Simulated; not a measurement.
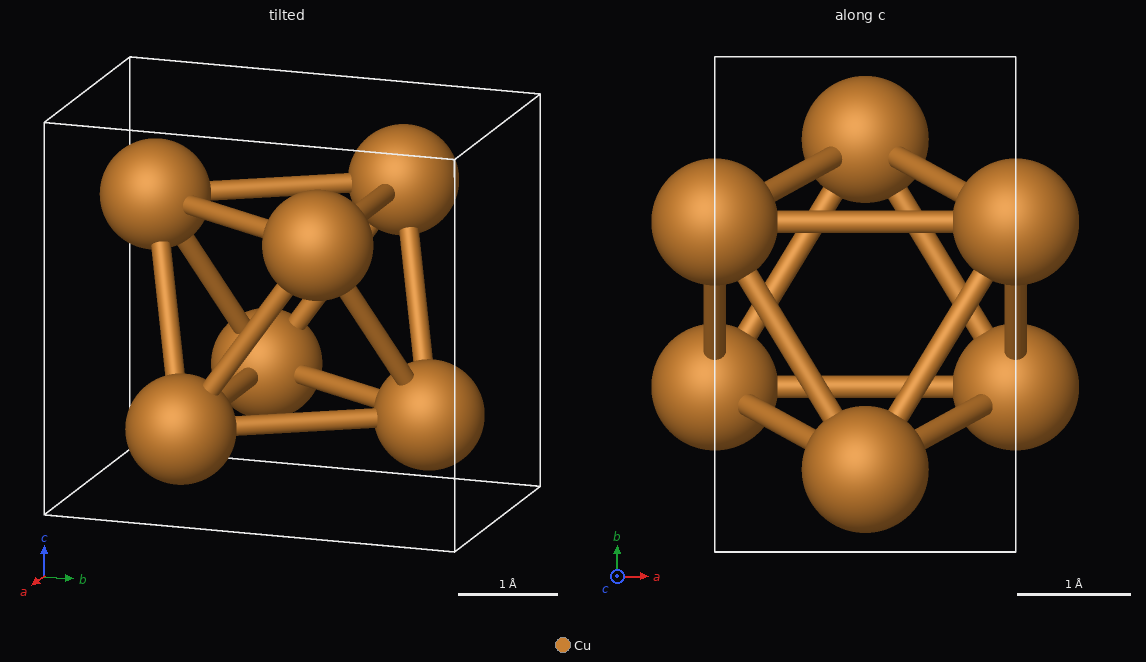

The figure gives a ball-and-stick picture of the atoms, viewed slightly off an axis and along the c axis. The wireframe shows the conventional unit cell. Cell: a = 2.667 Å, b = 4.389 Å, c = 4.113 Å, α = 90.00°, β = 90.00°, γ = 90.00°.

Characterise what is shown.

The element is copper. Space group: Cmcm (No. 63). Lattice: base-centred orthorhombic. The cell holds four atoms. Each Cu has twelve Cu in an anticuboctahedral arrangement at about 2.5 to 2.7 Å. The bonds build a three-dimensional framework.

It derives from a structure listed in the Materials Project. The cell was then strained or its atoms displaced on purpose. It went into a calculation with the program.

Cost: the PBE single point behind this (2 atoms in its input) took 14 s (wall time) on one thread of Intel Xeon 6975P-C (Granite Rapids), with a peak memory of 0.77 GiB. The host was shared with other jobs. The program was a development build.
